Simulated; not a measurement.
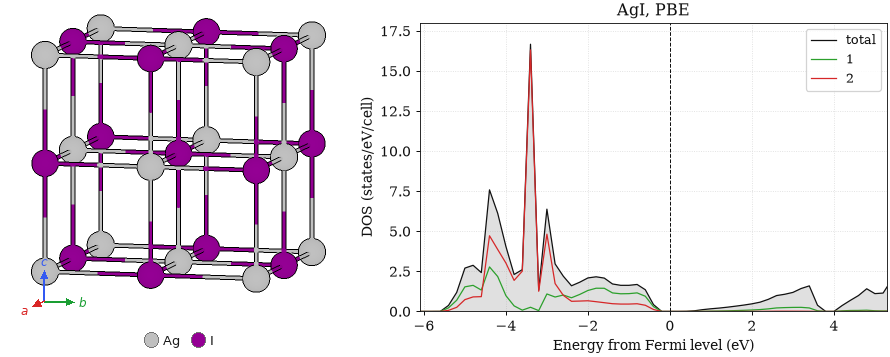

Density of states, beside the structure. Energies are counted from the Fermi level. The partial curves are projected on atomic shells; they sum to less than the total at higher energies, where shells without a projector contribute.

Structure: AgI, space group Fm-3m (No. 225), 2 atoms in the cell; a = 4.29 Å, b = 4.29 Å, c = 4.29 Å, α = 60.00°, β = 60.00°, γ = 60.00°.

Level of theory: DFT, PBE, all-electron LAPW, scalar-relativistic, no spin polarisation, 8×8×8 k mesh.

Assign each number in the legend. The candidates: Ag 4d, I 5p.

Answer. 1 is I 5p; 2 is Ag 4d.

Is there a gap at the Fermi level, and how wide?

Answer. There is a gap; over the k points computed it is 0.60 eV.

Spin-orbit coupling is left out, which matters for I.

Time and hardware: the run behind this (2 atoms in its input) took 23 s of wall time on one thread (processor not recorded). The program was a development build.
